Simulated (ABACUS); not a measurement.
# Energy of RuN along an even scaling of the cell

System: RuN (F-43m, 2 atoms in the cell).
Method: Kohn-Sham DFT of a periodic cell, PBE, PseudoDojo NC SR 0.4.1 PBE standard, no spin polarisation (ABACUS 3.10.1).

The 7 runs differ only in the geometry, by an even scaling of the cell at fixed fractional positions. The structure derives from a Materials Project entry.

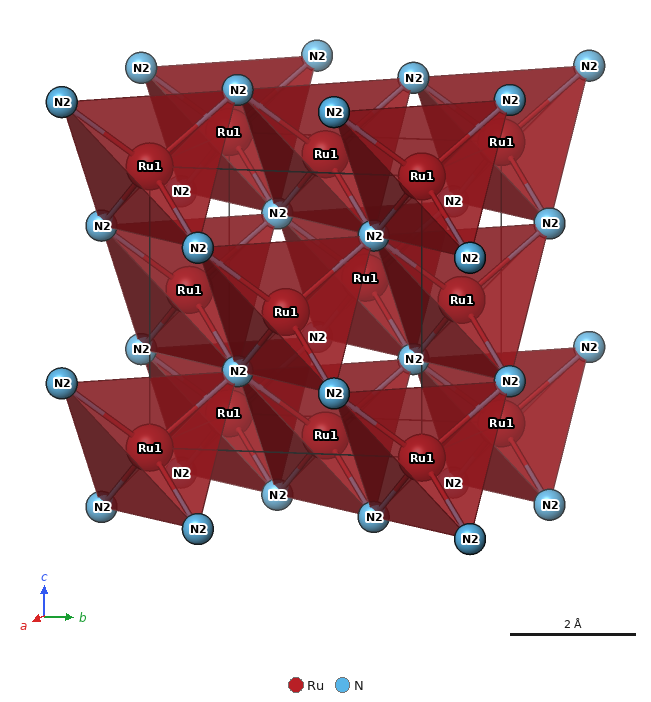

Figure 1. The structure of run 4 (polyhedral view of the cell 4 times as large as that of the calculation, set on its symmetry axes, seen slightly off an axis; polyhedra are completed across the faces of the cell; atoms are numbered from 1 in the order of the input).

**The input of run 4**
```
INPUT_PARAMETERS
suffix              RuN
calculation         scf
basis_type          pw
pseudo_dir          ./
symmetry            1
dft_functional      pbe
ecutwfc             84
pseudo_rcut         10
nspin               1
nbands              15
ks_solver           dav
smearing_method     fd
smearing_sigma      0.00367493
scf_thr             1e-08
scf_nmax            100
mixing_type         broyden
mixing_beta         0.7
cal_force           1
cal_stress          1
kpar                4
```

**File STRU of run 4**
```
ATOMIC_SPECIES
Ru 101.0700 Ru.upf
N 14.0070 N.upf

LATTICE_CONSTANT
1.8897261246

LATTICE_VECTORS
0.0000000000 2.2821370000 2.2821370000
2.2821370000 0.0000000000 2.2821370000
2.2821370000 2.2821370000 0.0000000000

ATOMIC_POSITIONS
Direct

Ru
0.0
1
0.0000000000 0.0000000000 0.0000000000 1 1 1

N
0.0
1
0.2500000000 0.2500000000 0.2500000000 1 1 1
```

**File KPT of run 4**
```
K_POINTS
0
Gamma
10 10 10 0 0 0
```

Command:
```bash
OMP_NUM_THREADS=1 mpirun -np 4 abacus > log
```

Run 6 differs from it as follows:
```diff
-0.0000000000 2.2821370000 2.2821370000
-2.2821370000 0.0000000000 2.2821370000
-2.2821370000 2.2821370000 0.0000000000
+0.0000000000 2.3121685624 2.3121685624
+2.3121685624 0.0000000000 2.3121685624
+2.3121685624 2.3121685624 0.0000000000
```

**Results, with one run withheld**

| run | volume per atom (Å³) | free energy per atom, from the lowest run given (meV) | pressure (GPa) |
| --- | --- | --- | --- |
| 1 | 11.173 | 28.11 | 15.74 |
| 2 | 11.410 | 9.70 | 9.05 |
| 3 | 11.648 | 0.67 | 3.08 |
| 4 | 11.886 | 0.00 | −2.19 |
| 5 | 12.123 | 6.81 | −6.95 |
| 6 | 12.361 | ? | ? |
| 7 | 12.599 | 39.72 | −14.97 |

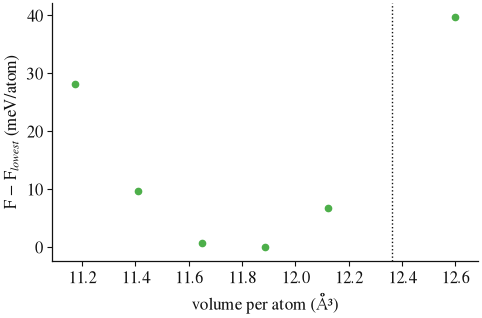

Figure 2. Free energy per atom of the runs given; the dotted line marks run 6.

What should run 6 give?

A cubic polynomial in V^(−2/3) (the Birch–Murnaghan form), fitted to the 6 runs given, misses them by at most 0.01 meV per atom. With x = V^(−2/3) − 0.19303 Å⁻², it reads F = −0.6792 − 76.032 x + 5.809e+05 x² + 1.1078e+06 x³ (meV per atom). At run 6 it gives 20.29 meV per atom, and the run itself gives 20.29. The slope of the fit gives a pressure −dF/dV of −11.16 GPa there, and the run prints −11.19 GPa. The fit has its minimum at 11.785 Å³ per atom, where V d²F/dV² gives 262 GPa: the bulk modulus at this level, since symmetry fixes the shape and the positions.

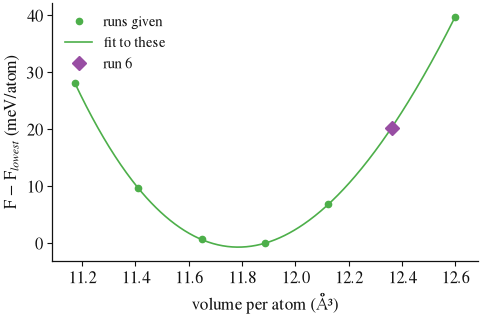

Figure 3. The fit and the withheld run.

**Some lines of the output (run 6)**
```
[...]
 E_Fermi        1.1786238809         16.0360005786
 E_Fermi        1.0916828076         14.8531065924
 E_Fermi        1.1463758271         15.5972432981
 E_Fermi        1.1338526572         15.4268568309
 E_Fermi        1.1301404029         15.3763490192
 E_Fermi        1.1324089770         15.4072145534
 E_Fermi        1.1327102595         15.4113137129
 E_Fermi        1.1326217464         15.4101094300
 E_KS(sigma->0) -222.8692412537      -3032.2915899875
 E_Fermi        1.1326040326         15.4098684207
 final etot is -3032.2981979 eV
 EFERMI = 15.409868421 eV
 TOTAL-PRESSURE: -111.915915 KBAR
 !FINAL_ETOT_IS -3032.2981978556454123 eV
```

Notes: The cell holds an odd number of electrons but the run has no spin polarisation.

Time and hardware: 7 timed runs behind this (PBE equation of state; inputs of 2 atoms) took 5.4 to 8 s of wall time each (median 6.1 s), on 4 MPI ranks of Intel Xeon Platinum 8581C (Emerald Rapids). The hosts were shared with other jobs.
